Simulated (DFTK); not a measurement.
# Cr (P6_3/mmc) in DFTK: reference runs

How does Cr come out in PBEsol? The cell is run as given.

All numbers are computed with DFTK 0.8.2; they aren't measurements. Logs are shortened: lines on timing, memory, paths and dates and some standing lists are left out, and cuts for length are marked.

**1. The structure**

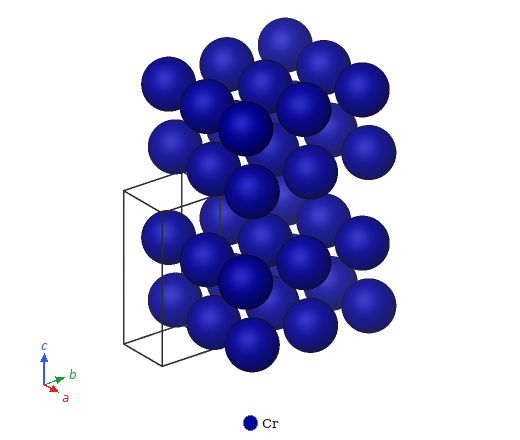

The structure, seen slightly off an axis (chromium blue).

This isn't the form of Cr at room conditions, which is bcc.

**2. Single point, PBEsol, collinear spin, ferromagnetic start**

run.jl

```julia
using DFTK
using PseudoPotentialData
using Unitful, UnitfulAtomic
using LinearAlgebra, Printf
include("save.jl")
disable_threading()

# lattice vectors are the columns
lattice = austrip(1u"Å") * [         2.714         -1.357            0.0;
                      0.0   2.3503929459            0.0;
                      0.0            0.0           4.41]
symbols   = [:Cr, :Cr]
positions = [[0.6666666667, 0.3333333333, 0.75],
             [0.3333333333, 0.6666666667, 0.25]]
pseudopotentials = PseudoFamily("dojo.nc.sr.pbesol.v0_4_1.standard.upf")
elements = Dict(s => ElementPsp(s, pseudopotentials) for s in unique(symbols))
atoms    = [elements[s] for s in symbols]
magnetic_moments = [3.0, 3.0]

build_model(lattice, positions; symmetries=true) =
    model_DFT(lattice, atoms, positions;
              functionals=PBEsol(),
              magnetic_moments,
              spin_polarization=:collinear,
              temperature=austrip(0.05u"eV"),
              smearing=Smearing.FermiDirac(),
              symmetries)
Ecut  = 47.0  # hartree
kgrid = [11, 11, 6]
tol   = 1e-6
to_GPa = ustrip(uconvert(u"GPa", 1u"hartree/bohr^3"))

model = build_model(lattice, positions)
basis = PlaneWaveBasis(model; Ecut, kgrid)
display(basis)
scfres = self_consistent_field(basis;
                               tol,
                               ρ=guess_density(basis, magnetic_moments),
                               nbandsalg=AdaptiveBands(model; n_bands_converge=22))
display(scfres.energies)
@printf "Fermi level: %.6f eV\n" ustrip(auconvert(u"eV", something(scfres.εF, NaN)))
forces = compute_forces_cart(scfres)
println("Forces (eV/Å)")
for (s, f) in zip(symbols, forces)
    @printf "%-3s %12.6f %12.6f %12.6f\n" s ustrip.(auconvert.(u"eV/Å", f))...
end
stress = compute_stresses_cart(scfres)
println("Stress (GPa)")
display(round.(stress * to_GPa; digits=4))
@printf "Total moment: %.4f μB\n" sum(spin_density(scfres.ρ)) * scfres.basis.dvol
println("Levels at the first k-point (eV): ", round.(ustrip.(auconvert.(u"eV", scfres.eigenvalues[1][1:scfres.n_bands_converge])); digits=4))
save_scf!(scfres; forces, stress)
```

Potentials or basis: dojo.nc.sr.pbesol.v0_4_1.standard.upf (PBEsol).

Run with:

```sh
> julia --threads=1 run.jl  # save.jl only writes the numbers to a file and isn't shown; printed stress counts tension as positive; times include loading and compiling
```

What it wrote:

```text
PlaneWaveBasis discretization:

    Ecut                 : 47.0 Ha
    fft_size             : (36, 36, 54), 69984 total points
    kgrid                : MonkhorstPack([11, 11, 6])
    num.   red. kpoints  : 726
    num. irred. kpoints  : 64

    Discretized Model(gga_x_pbe_sol+gga_c_pbe_sol, 3D):
        lattice (in Bohr)    : [5.12872   , -2.56436  , 0         ]
                               [0         , 4.4416    , 0         ]
                               [0         , 0         , 8.33369   ]
        unit cell volume     : 189.84 Bohr³

        atoms                : Cr₂
        pseudopot. family    : PseudoFamily("dojo.nc.sr.pbesol.v0_4_1.standard.upf")

        num. electrons       : 28
        spin polarization    : collinear
        temperature          : 0.0018375 Ha
        smearing             : DFTK.Smearing.FermiDirac()

        terms                : Kinetic()
                               AtomicLocal()
                               AtomicNonlocal()
                               Ewald(nothing)
                               PspCorrection()
                               Hartree()
                               Xc(gga_x_pbe_sol, gga_c_pbe_sol)
                               Entropy()
n     Energy            log10(ΔE)   log10(Δρ)   Magnet   |Magn|   Diag   Δtime
---   ---------------   ---------   ---------   ------   ------   ----   ------
  1   -177.4756739354                   -0.25    3.371    3.375    5.0    24.0s
  2   -177.6476837769       -0.76       -0.56    3.103    3.105    2.1    14.3s
  3   -177.7377938288       -1.05       -1.05    2.621    2.622    3.2    18.2s
  4   -177.7472250644       -2.03       -1.45    2.373    2.375    2.1    14.9s
  5   -177.7480848478       -3.07       -1.80    2.264    2.266    2.0    13.4s
  6   -177.7481544724       -4.16       -2.25    2.185    2.186    1.6    13.3s
  7   -177.7481729946       -4.73       -2.66    2.164    2.166    1.4    11.5s
  8   -177.7481782199       -5.28       -2.97    2.153    2.155    1.9    12.4s
  9   -177.7481787344       -6.29       -2.98    2.135    2.137    1.9    12.9s
 10   -177.7481789305       -6.71       -2.98    2.119    2.121    1.3    12.6s
 11   -177.7481807074       -5.75       -3.57    2.105    2.107    1.3    11.6s
 12   -177.7481808237       -6.93       -4.52    2.097    2.099    2.3    13.8s
 13   -177.7481808254       -8.75       -4.71    2.097    2.098    3.7    17.9s
 14   -177.7481808261       -9.16       -5.35    2.096    2.098    1.6    12.5s
 15   -177.7481808261      -10.70       -5.70    2.096    2.098    2.6    14.3s
 16   -177.7481808262      -10.52       -6.48    2.096    2.098    2.2    14.2s
Energy breakdown (in Ha):
    Kinetic             76.5231424
    AtomicLocal         -136.1926740
    AtomicNonlocal      -12.9628036
    Ewald               -124.0959183
    PspCorrection       5.0893769
    Hartree             39.8688203
    Xc                  -25.9768785
    Entropy             -0.0012461

    total               -177.748180826168
Fermi level: 10.383626 eV
Forces (eV/Å)
Cr     -0.000002    -0.000001     0.000000
Cr      0.000000    -0.000003     0.000000
Stress (GPa)
3×3 StaticArraysCore.SMatrix{3, 3, Float64, 9} with indices SOneTo(3)×SOneTo(3):
 31.6577   0.0     -0.0
  0.0     31.6577  -0.0
 -0.0     -0.0     29.1458
Total moment: 2.0962 μB
Levels at the first k-point (eV): [-61.4475, -61.3574, -33.0638, -32.7056, -32.7056, -32.638, -32.638, -32.5689, 3.0882, 6.6815, 9.6154, 9.6154, 9.6711, 9.9874, 9.9874, 10.4233, 10.4233, 10.6481, 11.6774, 11.6774, 17.5804, 28.178]
```

It took 5.4 min on 1 thread of AMD EPYC 9R14 (Zen 4), shared host; peak memory 2.5 GiB.

What came out:

- Free energy: -4836.7744 eV
- Pressure: -30.8 GPa
- Band gap on the k mesh: none (metal or under the smearing width)
- Net moment: 2.10 μB per cell
- Absolute moment: 2.10 μB per cell
- Site moments: Cr +1.05 μB

Stress tensor (GPa, compression positive):
```
-31.66   0.00   0.00
  0.00 -31.66   0.00
  0.00   0.00 -29.15
```

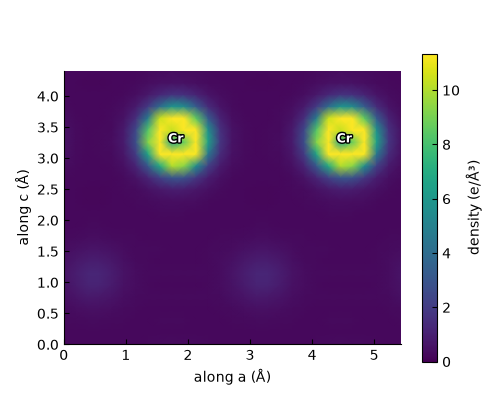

Electron density as the program wrote it (valence pseudo-density) in the ac plane at y = 0.333 (fractional), which holds Cr.

Caveat: a pressure of tens of GPa on the cell as given is suspect, and the run, the potentials or the cell itself is likely at fault.
